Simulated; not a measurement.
# Two runs on ZrO$_{2}$

System: ZrO$_{2}$ (Fm-3m, 3 atoms in the cell).
Method of the first run: DFT with r2SCAN, PAW plane waves, no spin polarisation.

The structure derives from an entry of the Crystallography Open Database. Text and figures count atoms from 1; the logs count them from 0 in places.

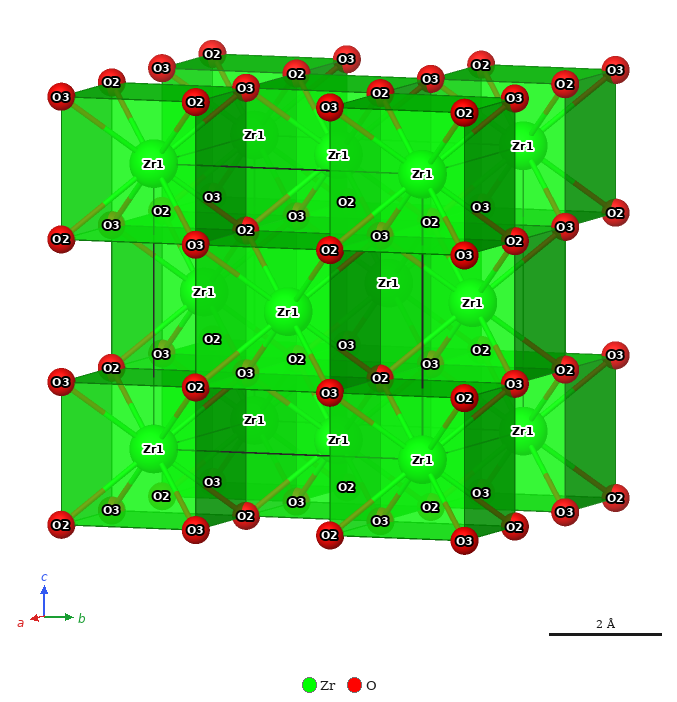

Fig. 1: The structure as given in the input (polyhedral view of the cell 4 times as large as that of the calculation, set on its symmetry axes, seen slightly off an axis; polyhedra are completed across the faces of the cell; atoms are numbered from 1 in the order of the input).

## Input file, the first run
```yaml
crystal:
  lattice:
    - [0.0, 2.57904097, 2.57904097]
    - [2.57904097, 0.0, 2.57904097]
    - [2.57904097, 2.57904097, 0.0]
  atoms:
    - { symbol: Zr, position: [0.0, 0.0, 0.0] }
    - { symbol: O, position: [0.25, 0.25, 0.25] }
    - { symbol: O, position: [0.75, 0.75, 0.75] }
  symmetry: { tolerance: 0.0003 }
kpoints:
  mp_grid: { grid: [6, 6, 6], shift: [0, 0, 0] }
magnetization:
  spin_polarized: false
scf:
  occupations: { method: methfessel_paxton, width: 0.0199 }
hamiltonian:
  pseudopotentials: { kind: paw }
  xc: r2scan
basis:
  ecutwfc: 500
output:
  forces: true
  stress: true
  eigenvalues: true
```

Command:
```bash
dft run input.yaml --threads 1 --pin off --max-ram 2560MiB --backend cpu --events-out ev --progress --plain --runs-dir out
```

Hardware: 1 thread of Arm Neoverse V2, 24 GiB of memory available, shared host.

## Output, shortened to warnings, some set-up lines, iterations and results (the first run)
```
Basis set: ecut = 500 eV, 893 PW (Γ), exchange–correlation on 108×108×108 points (64 copies of the dense FFT grid, shifted against one another)
Symmetry: 48 space group operations
k-points: 16 of 216
Initial density: superposition of atomic densities (neutral atoms: chi_scale 0, normalization atom), corrected by the library's trained network
[...]
SCF iter   1: F=—  HF=-5337.960833 eV  |F-HF|=—  |Δ(HF+E_count)|=         —  Δρ=1.65e-2  dr2=1.19e-1  dr2_τ=1.78e-1  ethr=1.77e-3  ⟨swp⟩=6.1  Hψ=1236  notcnv=0
SCF iter   2: F=—  HF=-5338.025823 eV  |F-HF|=—  |Δ(HF+E_count)|=   6.50e-2  S|Δr|=    0.00e0  Δρ=1.32e-2  dr2=3.62e-2  dr2_τ=1.22e-2  ethr=4.95e-4  ⟨swp⟩=2.6  Hψ=583  …
SCF iter   3: F=—  HF=-5338.017344 eV  |F-HF|=—  |Δ(HF+E_count)|=   8.48e-3  S|Δr|=    0.00e0  Δρ=3.33e-3  dr2=1.77e-3  dr2_τ=2.31e-4  ethr=1.51e-4  ⟨swp⟩=2.0  Hψ=428  …
SCF iter   4: F=—  HF=-5338.017738 eV  |F-HF|=—  |Δ(HF+E_count)|=   3.93e-4  S|Δr|=    0.00e0  Δρ=8.14e-4  dr2=8.94e-5  dr2_τ=2.06e-5  ethr=7.36e-6  ⟨swp⟩=2.6  Hψ=463  …
SCF iter   5: F=—  HF=-5338.017756 eV  |F-HF|=—  |Δ(HF+E_count)|=   1.83e-5  S|Δr|=    0.00e0  Δρ=9.98e-5  dr2=1.25e-6  dr2_τ=2.67e-7  ethr=3.72e-7  ⟨swp⟩=2.1  Hψ=359  …
SCF iter   6: F=-5338.017757 eV  HF=-5338.017757 eV  |F-HF|=1.50e-8  |Δ(HF+E_count)|=   1.53e-6  S|Δr|=    0.00e0  Δρ=1.31e-5  dr2=1.52e-8  dr2_τ=8.72e-9  ethr=4.17e-10  …
SCF 1 converged in 6 iterations: F = -5338.017757 eV  dr2 = 1.52e-8
SCF converged after 6 iterations
Stability not checked: this state was not tested for a lower state beside it, because cold or Methfessel-Paxton smearing, or corrected tetrahedra, fill the levels in a way that the test cannot read (fill_not_monotonic; see scf.lower_state_search)
Free energy (F): -5338.017757 eV
Harris-Foulkes:  -5338.017757 eV  (|F-HF|=1.50e-8)
Internal energy: -5338.017757 eV  (E = F + TS)
E sigma→0 (E₀):  -5338.017757 eV
Fermi energy:    13.082870 eV
Step filling:    the computed levels leave a gap of 3.7594 eV = 188.9 smearing widths at the electron count; against every level under it full and every level over it empty, smearing changes F+E_penalty+E_count by +0.00e0 meV and its σ→0 estimate by +0.00e0 meV
--- Per-component energies (eV) ---
  E_band       = -95.666199
  E_kinetic    = 685.682673
  E_local      = -1170.074382  (includes V_loc(G=0)·N_el)
  E_nonlocal   = 169.117473
  E_hartree    = 385.580262
  E_xc         = -304.768731
  E_vxc        = -425.116171  (∫ρ·V_xc dr)
  E_paw        = -3289.096381  (= ΣΔE_a)
  E_vpaw       = -152.246098  (= ΣTr[D̂ρ^β])
  E_aug_tail   = 0.002290  (compensation charges beyond the density's cutoff)
  E_vtau       = 25.806393  (kinetic-family band-sum trace: ∫τ·v_τ [+ j·A + Jᵃ·Aᵃ] dr)
  E_ewald      = -1814.232338
  E_core_change = -0.228623  (= ΣΔE_core)
  E_smearing   = -0.000000  (= −TS)
  E_closure    = 0.000000  (closes the sum)
  Σ components = -5338.017757   (vs F -5338.017757, Δ=0.00e0)
--- Forces (eV/Å), atoms counted from 1 ---
  atom   1  Zr    -0.00000000     0.00000000     0.00000000
  atom   2  O      0.00000000     0.00000000    -0.00000000
  atom   3  O     -0.00000000     0.00000000     0.00000000
  max |Σ_I F_I| component: 1.16e-18 eV/Å
--- Stress (GPa, compression-positive) ---
       -9.515581      -0.000000       0.000000
        0.000000      -9.515581       0.000000
        0.000000       0.000000      -9.515581
  P = ⅓ Tr σ = -9.5156 GPa (-95.156 kbar)
```

The input of the second run differs as follows (lines with − go, lines with + come):
```diff
-  mp_grid: { grid: [6, 6, 6], shift: [0, 0, 0] }
+  mp_grid: { grid: [2, 2, 2], shift: [0, 0, 0] }
+  eigensolver: { kind: davidson }
```

Predict how the results change.

The free energy of the second run is 159.9 meV per atom higher, which measures how much it depends on this numerical setting. The gap on the mesh goes from 3.76 to 3.51 eV. The pressure goes from −9.52 to −6.15 GPa. The SCF takes 7 iterations against 6. The irreducible k-points go from 16 to 3.

## Output, shortened to warnings, some set-up lines, iterations and results (the second run)
```
Basis set: ecut = 500 eV, 893 PW (Γ), exchange–correlation on 108×108×108 points (64 copies of the dense FFT grid, shifted against one another)
Symmetry: 48 space group operations
k-points: 3 of 8
Initial density: superposition of atomic densities (neutral atoms: chi_scale 0, normalization atom), corrected by the library's trained network
[...]
SCF iter   1: F=—  HF=-5337.531386 eV  |F-HF|=—  |Δ(HF+E_count)|=         —  Δρ=2.66e-2  dr2=3.06e-1  dr2_τ=2.24e-1  ethr=1.77e-3  ⟨swp⟩=5.0  Hψ=190  notcnv=0
SCF iter   2: F=—  HF=-5337.556828 eV  |F-HF|=—  |Δ(HF+E_count)|=   2.54e-2  S|Δr|=    0.00e0  Δρ=1.96e-2  dr2=7.93e-2  dr2_τ=2.77e-2  ethr=1.28e-3  ⟨swp⟩=4.0  Hψ=135  …
SCF iter   3: F=—  HF=-5337.537813 eV  |F-HF|=—  |Δ(HF+E_count)|=   1.90e-2  S|Δr|=    0.00e0  Δρ=4.53e-3  dr2=3.10e-3  dr2_τ=5.90e-4  ethr=1.28e-5  ⟨swp⟩=2.3  Hψ=215  …
SCF iter   4: F=—  HF=-5337.538099 eV  |F-HF|=—  |Δ(HF+E_count)|=   2.86e-4  S|Δr|=    0.00e0  Δρ=8.96e-4  dr2=9.29e-5  dr2_τ=6.81e-5  ethr=1.28e-5  ⟨swp⟩=3.0  Hψ=101  …
SCF iter   5: F=—  HF=-5337.538128 eV  |F-HF|=—  |Δ(HF+E_count)|=   2.84e-5  S|Δr|=    0.00e0  Δρ=1.38e-4  dr2=2.51e-6  dr2_τ=7.27e-7  ethr=3.87e-7  ⟨swp⟩=3.0  Hψ=95  notcnv=0
SCF iter   6: F=—  HF=-5337.538130 eV  |F-HF|=—  |Δ(HF+E_count)|=   2.03e-6  S|Δr|=    0.00e0  Δρ=5.36e-5  dr2=8.56e-7  dr2_τ=1.30e-7  ethr=1.05e-8  ⟨swp⟩=5.0  Hψ=125  …
SCF iter   7: F=-5337.538130 eV  HF=-5337.538130 eV  |F-HF|=2.71e-8  |Δ(HF+E_count)|=   2.13e-7  S|Δr|=    0.00e0  Δρ=1.13e-5  dr2=3.32e-8  dr2_τ=1.39e-9  ethr=3.57e-9  …
SCF 1 converged in 7 iterations: F = -5337.538130 eV  dr2 = 3.32e-8
  Residual-converged pass: ⟨swp⟩=3.7  Hψ=125  notcnv=0  max |occ|·‖R‖ = 4.4e-6 eV (tolerance 6.7e-6 eV)  dr2=2.84e-8  dr2_τ=9.23e-10  dr2_onsite=2.27e-9  max |Δocc| = 0.0e0
SCF converged after 7 iterations
Stability not checked: this state was not tested for a lower state beside it, because cold or Methfessel-Paxton smearing, or corrected tetrahedra, fill the levels in a way that the test cannot read (fill_not_monotonic; see scf.lower_state_search)
Free energy (F): -5337.538130 eV
Harris-Foulkes:  -5337.538130 eV  (|F-HF|=2.71e-8)
Internal energy: -5337.538130 eV  (E = F + TS)
E sigma→0 (E₀):  -5337.538130 eV
Fermi energy:    13.120516 eV
Step filling:    the computed levels leave a gap of 3.5124 eV = 176.5 smearing widths at the electron count; against every level under it full and every level over it empty, smearing changes F+E_penalty+E_count by +0.00e0 meV and its σ→0 estimate by +0.00e0 meV
--- Per-component energies (eV) ---
  E_band       = -94.630644
  E_kinetic    = 686.878755
  E_local      = -1170.557972  (includes V_loc(G=0)·N_el)
  E_nonlocal   = 168.574912
  E_hartree    = 386.145147
  E_xc         = -304.931747
  E_vxc        = -425.263443  (∫ρ·V_xc dr)
  E_paw        = -3289.188570  (= ΣΔE_a)
  E_vpaw       = -152.334939  (= ΣTr[D̂ρ^β])
  E_aug_tail   = 0.002307  (compensation charges beyond the density's cutoff)
  E_vtau       = 25.781513  (kinetic-family band-sum trace: ∫τ·v_τ [+ j·A + Jᵃ·Aᵃ] dr)
  E_ewald      = -1814.232338
  E_core_change = -0.228623  (= ΣΔE_core)
  E_smearing   = -0.000000  (= −TS)
  E_closure    = 0.000000  (closes the sum)
  Σ components = -5337.538130   (vs F -5337.538130, Δ=0.00e0)
--- Forces (eV/Å), atoms counted from 1 ---
  atom   1  Zr    -0.00000000    -0.00000000    -0.00000000
  atom   2  O      0.00000000    -0.00000000     0.00000000
  atom   3  O      0.00000000    -0.00000000    -0.00000000
  max |Σ_I F_I| component: 2.08e-17 eV/Å
--- Stress (GPa, compression-positive) ---
       -6.149382       0.000000      -0.000000
        0.000000      -6.149382       0.000000
       -0.000000      -0.000000      -6.149382
  P = ⅓ Tr σ = -6.1494 GPa (-61.494 kbar)
```

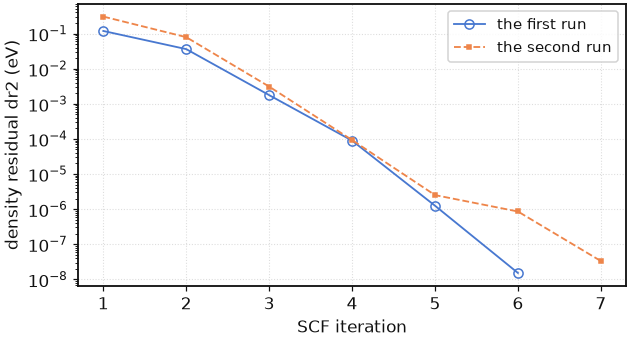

Fig. 2: Convergence of the two runs: density residual dr2 against the SCF iteration. The first run takes 6 iterations in all, and the second run takes 7.

## The two runs side by side

| quantity | the first run | the second run |
| --- | --- | --- |
| outcome | converged | converged |
| free energy per atom (eV) | −1779.3393 | −1779.1794 |
| gap on the mesh (eV) | 3.76 | 3.51 |
| pressure (GPa) | −9.52 | −6.15 |
| largest force (eV/Å) | 0.000 | 0.000 |
| SCF iterations | 6 | 7 |
| irreducible k-points | 16 | 3 |
| plane waves at Γ | 893 | 893 |
| wall time (shared host) | 1.7 s | 1.2 s |

For the first run: The cell is under a tension of 9.5 GPa at this level, so it is not at its volume of zero pressure. For the second run: These settings are looser than, or depart from, a standard set-up, so the numbers are not reference values for this system.
